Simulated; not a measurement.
Run report: WO$_{3}$, single-point calculation

System: WO$_{3}$ (P4/nmm, 8 atoms in the cell).
Method: DFT, PBE, plane waves, PAW, Ueff = 6.2 eV on W d, no spin polarisation.

The structure derives from an entry of the Crystallography Open Database. Some settings of this run were made unusual or wrong on purpose. Figures and captions count atoms from 1; the log counts them from 0 in places.

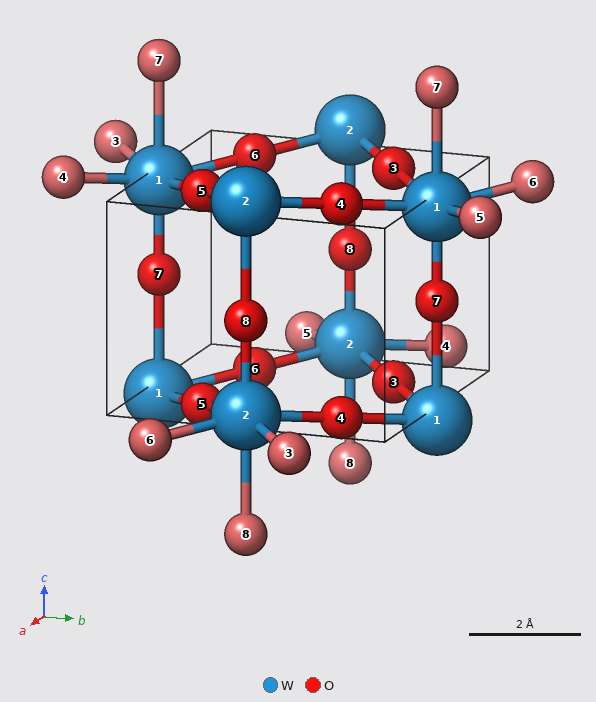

Fig. 1: The structure as given in the input (ball-and-stick view of the cell of the calculation, seen slightly off an axis; neighbours outside the cell are drawn fainter; atoms are numbered from 1 in the order of the input). Near neighbours in the crystal (not all of them lie inside the picture): W has 6 O at 1.76 to 2.23 Å; O has 2 W at 1.76 to 2.23 Å.

## Input
```yaml
crystal:
  lattice:
    - [5.3543273934, 0.0, 0.0]
    - [0.0, 5.3543273934, 0.0]
    - [0.0, 0.0, 3.9869265213]
  atoms:
    - { symbol: W, position: [0.5, 0.0, 0.935437927] }
    - { symbol: W, position: [0.0, 0.5, 0.064562073] }
    - { symbol: O, position: [0.25, 0.75, 0.0] }
    - { symbol: O, position: [0.75, 0.75, 0.0] }
    - { symbol: O, position: [0.75, 0.25, 0.0] }
    - { symbol: O, position: [0.25, 0.25, 0.0] }
    - { symbol: O, position: [0.5, 0.0, 0.4938510708] }
    - { symbol: O, position: [0.0, 0.5, 0.5061489292] }
basis:
  ecutwfc: 420
kpoints:
  mp_grid: { grid: [6, 5, 9] }
hamiltonian:
  xc: pbe
  hubbard: { sites: [{ species: W, l: d, u_eff: 6.2 }] }
scf:
  occupations: { method: gaussian, width: 0.02 }
  max_iter: 50
output:
  forces: true
  eigenvalues: true
  stress: true
```

Launched with:
```bash
dft run input.yaml --threads 2 --pin off --max-ram 5120MiB --backend cpu --events-out ev --progress --plain --runs-dir out
```

## Log
```
Warning: crystal.symmetry: narrowed to the stabiliser of the k-point mesh — unitary ops 16 → 8; excluded 8 operations that carry a point of the 6×5×9 mesh (shift [0, 0, 0]) off the mesh (the run samples exactly the mesh kpoints.mp_grid names, as under crystal.symmetry.detect: false, and its converged state has the mesh's symmetry, not the crystal's; ε∞, the Born charges and the force constants of a linear response (`dielectric:` by the response, `phonons.method: dfpt`) are averaged over those of the crystal's operations that the state keeps within a tolerance, where `mesh_tensors`, `unaveraged_element` or `gamma_mean_max_change_ev_ang2` stands beside them; a row that `dielectric.field_direction` solves alone is averaged likewise, with nothing beside; a Γ-centred mesh of equal divisions is mapped onto itself by every operation and keeps the whole group, as does a half-shifted one under kpoints.further_shifts: images)
W: projections on atomic orbitals take those of the free atom [Kr 4d10 4f14] 5s2 5p6 5d4 6s2, of charge +0.00 (hamiltonian.pseudopotentials.projection_atoms); the dataset's partial waves leave at most 6.5e-5 of an orbital's norm unspanned inside its sphere
O: projections on atomic orbitals take those of the free atom [He] 2s2 2p4, of charge +0.00 (hamiltonian.pseudopotentials.projection_atoms); the dataset's partial waves leave at most 1.9e-8 of an orbital's norm unspanned inside its sphere
Engine: dft, aarch64-unknown-linux-gnu
Pseudopotentials: kind: paw
Pseudopotential: W, paw, valence charge 14, recommended cutoff 420 eV (normal), W.paw
Pseudopotential: O, paw, valence charge 6, recommended cutoff 420 eV (normal), O.paw
Functional definition: PBE
  parameter kappa = 0.804
  parameter beta = 0.06672455060314922
  exchange = pbe_x(kappa = kappa, mu = beta*pi^2/3)
  correlation = pbe_c(beta = beta)
Crystal: 8 atoms, lattice volume = 114.300 Å³
Basis set: ecut = 420 eV, 2197 PW (Γ), exchange–correlation on 72×72×54 points (8 copies of the dense FFT grid, shifted against one another)
Bands: 40, of which v1, the nominal top of the filled ones, is band 32 counted from 1 (31 counted from 0)
Symmetry: 8 space group operations
k-points: 60 of 270
Non-local potential: W, projectors of the file, l = 0: 3, l = 1: 2, l = 2: 2, l = 3: 1
Non-local potential: O, projectors of the file, l = 0: 2, l = 1: 2, l = 2: 1
PAW form: soft (Blöchl's): semilocal exchange-correlation on the pseudo side does not see the compensation charge
PAW one-centre angular grid: W, 590 points (default); XC on 64 Gauss nodes
PAW one-centre angular grid: O, 110 points (default); XC on 64 Gauss nodes
Initial density: superposition of atomic densities (chi_scale 0.1, normalization cell, long waves of neutral atoms under a Hubbard term (reshape's long-wave potential 0.00 eV rms, cloud 2.28 Å wide))
Initial wavefunctions: pseudopotential atomic-orbital guess
Functional: x = pbe(κ = 0.804, μ = 0.2195149727645171), c = pbe(β = 0.06672455060314922)
SCF iter   1: F=—  HF=-24167.474496 eV  |F-HF|=—  |Δ(HF+E_count)|=         —  Δρ=1.38e-1  dr2=2.22e1  ethr=3.10e-3  ⟨swp⟩=6.0  Hψ=9482  notcnv=0
preconditioner: auto → Resta (q_TF=auto, 2.477 Å⁻¹)  ε∞=4.5  [insulator: Δε(μ)=3.439 eV  Ē_g=12.846 eV  σ=0.020 eV  W_gap=1.00  n_scr=30 (ndim 8)  ℏωp=24.1 eV  f_vac=0.124  D(μ)=0.00/eV (n_scr^D=0)  ε∞_Penn≈4.5]
SCF iter   2: F=—  HF=-24162.656352 eV  |F-HF|=—  |Δ(HF+E_count)|=    4.82e0  Δρ=5.26e-2  dr2=1.35e0  ethr=3.10e-3  ⟨swp⟩=3.1  Hψ=6129  notcnv=0  defer=104
SCF iter   3: F=—  HF=-24162.492399 eV  |F-HF|=—  |Δ(HF+E_count)|=   1.64e-1  Δρ=2.41e-2  dr2=3.21e-1  ethr=2.11e-3  ⟨swp⟩=2.6  Hψ=4215  notcnv=0  defer=110
SCF iter   4: F=—  HF=-24162.519011 eV  |F-HF|=—  |Δ(HF+E_count)|=   2.66e-2  Δρ=1.11e-2  dr2=1.34e-1  ethr=5.01e-4  ⟨swp⟩=2.0  Hψ=3951  notcnv=0  defer=110
SCF iter   5: F=—  HF=-24162.499042 eV  |F-HF|=—  |Δ(HF+E_count)|=   2.00e-2  Δρ=2.18e-3  dr2=9.31e-3  ethr=2.09e-4  ⟨swp⟩=2.0  Hψ=3674  notcnv=0  defer=109
SCF iter   6: F=—  HF=-24162.504438 eV  |F-HF|=—  |Δ(HF+E_count)|=   5.40e-3  Δρ=1.38e-3  dr2=2.84e-3  ethr=1.46e-5  ⟨swp⟩=2.1  Hψ=4311  notcnv=0  defer=109
SCF iter   7: F=—  HF=-24162.504783 eV  |F-HF|=—  |Δ(HF+E_count)|=   3.45e-4  Δρ=7.24e-4  dr2=8.06e-4  ethr=4.43e-6  ⟨swp⟩=1.9  Hψ=2679  notcnv=0  defer=109
SCF iter   8: F=—  HF=-24162.504886 eV  |F-HF|=—  |Δ(HF+E_count)|=   1.03e-4  Δρ=1.61e-4  dr2=3.81e-5  ethr=1.26e-6  ⟨swp⟩=2.0  Hψ=4380  notcnv=0  defer=109
SCF iter   9: F=—  HF=-24162.504893 eV  |F-HF|=—  |Δ(HF+E_count)|=   6.41e-6  Δρ=2.65e-5  dr2=1.00e-6  ethr=5.95e-8  ⟨swp⟩=2.3  Hψ=3446  notcnv=0  defer=109
SCF iter  10: F=-24162.504893 eV  HF=-24162.504893 eV  |F-HF|=1.17e-8  |Δ(HF+E_count)|=   3.97e-7  Δρ=3.04e-6  dr2=1.01e-8  ethr=1.56e-10  ⟨swp⟩=10.9  Hψ=12109  notcnv=0
SCF 1 converged in 10 iterations: F = -24162.504893 eV  dr2 = 1.01e-8
  greatest PAW one-centre occupation: 1.000 electrons in one spin orbital (limit 2), on the W atom at site 1 (counted from 0), in its partial waves of l = 0
```

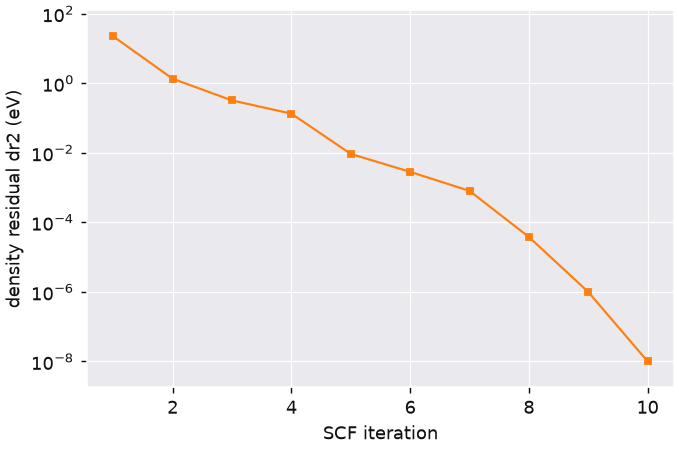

Fig. 2: Convergence of the self-consistent field: density residual dr2 against the SCF iteration. The residual falls at every step.

```
SCF converged after 10 iterations
Free energy (F): -24162.504893 eV
Harris-Foulkes:  -24162.504893 eV  (|F-HF|=1.17e-8)
Internal energy: -24162.504893 eV  (E = F + TS)
E sigma→0 (E₀):  -24162.504893 eV
Fermi energy:    6.553624 eV
--- Per-component energies (eV) ---
  E_band       = -723.890291
  E_kinetic    = 1936.200726
  E_local      = -5513.226371  (includes V_loc(G=0)·N_el)
  E_nonlocal   = 281.275553
  E_hartree    = 2029.175917
  E_xc         = -969.583199
  E_vxc        = -1032.581543  (∫ρ·V_xc dr)
  E_hubbard    = 14.089139  (on-site DFT+U / exact-exchange correction)
  E_vhub       = 6.423613  (the Hubbard potential's part of the band-sum identity)
  E_paw        = -18070.678459  (= ΣΔE_a)
  E_vpaw       = -460.348320  (= ΣTr[D̂ρ^β])
  E_aug_tail   = 0.014703  (compensation charges beyond the density's cutoff)
  E_ewald      = -3869.772903
  E_smearing   = -0.000000  (= −TS)
  E_closure    = 0.000000  (closes the sum)
  Σ components = -24162.504893   (vs F -24162.504893, Δ=0.00e0)
--- Forces (eV/Å), atoms counted from 1 ---
  atom   1  W      0.00000000     0.00000000     0.00060029
  atom   2  W      0.00000000     0.00000000    -0.00060029
  atom   3  O     -0.00000000     0.00000000     0.00000000
  atom   4  O      0.00000000     0.00000000    -0.00000000
  atom   5  O     -0.00000000    -0.00000000     0.00000000
  atom   6  O      0.00000000     0.00000000    -0.00000000
  atom   7  O      0.00000000     0.00000000    -0.00326348
  atom   8  O      0.00000000     0.00000000     0.00326348
  max |Σ_I F_I| component: 7.49e-30 eV/Å
--- Stress (GPa, compression-positive) ---
        0.012828       0.000000       0.000000
        0.000000       0.022348       0.000000
        0.000000       0.000000       0.044516
  P = ⅓ Tr σ = 0.0266 GPa (0.266 kbar)
--- Band table (eV; the first three rows and the last of 60) ---
  k-point 0: bands = ["-69.7168", "-69.7155", "-33.9510", "-33.9469", "-33.9143", "-33.9142", "-33.8548", "-33.8548", "-12.4993", "-11.6391", "-11.5228", "-11.4101", "-10.5726", "-10.5726", "-1.0336", "-0.9435", "0.7598", "2.0894", "2.0894", "2.6075", "2.9965", "2.9965", "3.2386", "3.3283", "3.3283", "4.3805", "4.3805", "4.3863", "4.7530", "4.8226", "4.8226", "5.9726", "7.1282", "7.7786", "7.7786", "10.5903", "10.8982", "10.8982", "11.2117", "11.3121"]
  k-point 1: bands = ["-69.7167", "-69.7157", "-33.9551", "-33.9510", "-33.9140", "-33.9140", "-33.8546", "-33.8546", "-12.4567", "-11.5479", "-11.5214", "-11.3598", "-10.5703", "-10.5703", "-1.0337", "-0.9413", "0.7678", "1.8389", "1.8389", "2.1708", "2.7324", "2.9360", "2.9360", "3.4267", "3.4267", "4.2126", "4.4881", "4.4881", "4.7284", "4.8216", "4.8216", "5.9727", "7.1298", "8.0445", "8.0446", "10.9307", "10.9307", "11.1587", "11.2129", "11.3163"]
  k-point 2: bands = ["-69.7165", "-69.7160", "-33.9656", "-33.9613", "-33.9134", "-33.9134", "-33.8541", "-33.8541", "-12.3586", "-11.5180", "-11.3061", "-11.2119", "-10.5644", "-10.5644", "-1.0333", "-0.9345", "0.7883", "1.1670", "1.3878", "1.3878", "1.5699", "2.8788", "2.8788", "3.3164", "3.3164", "3.9710", "4.6651", "4.7860", "4.7860", "4.9303", "4.9303", "5.9746", "7.1339", "8.6718", "8.6719", "11.0408", "11.0408", "11.2157", "11.3274", "12.1482"]
  k-point 59: bands = ["-69.7156", "-69.7156", "-33.9835", "-33.9835", "-33.9142", "-33.9142", "-33.8515", "-33.8515", "-11.8157", "-11.8157", "-10.8200", "-10.8200", "-10.6241", "-10.6241", "-0.9071", "-0.9071", "-0.3645", "-0.3645", "0.7901", "0.7901", "2.6055", "2.6055", "2.6808", "2.6808", "3.2972", "3.2972", "4.1277", "4.1277", "4.2461", "4.2461", "5.5685", "5.5685", "9.8233", "9.8233", "10.1437", "10.1437", "11.2824", "11.2824", "12.6023", "12.6023"]
Occupation matrices written to [file]
```

## Outcome

- outcome: converged
- space group (tolerance 0.01 Å): P4/nmm (129)
- electrons treated: 64
- free energy: −24162.5049 eV
- Fermi energy: 6.554 eV
- gap on the k-point mesh: 1.15 eV
- pressure: 0.03 GPa
- largest force (length of the vector): 0.003 eV/Å
- hardware: 2 threads of Arm Neoverse V2, 24 GiB of memory available, shared host
- wall time: 9.3 s (CPU time 18 s)
- peak memory: 0.63 GiB

## Notes

This input holds a deliberate fault: a mesh that breaks the symmetry (`kpoints.mp_grid.grid`). It hardly changed the energy here: the run converged to that of the sound run within 1 meV per atom. Warnings of the run: the k-point mesh lowers the symmetry that the run can use.
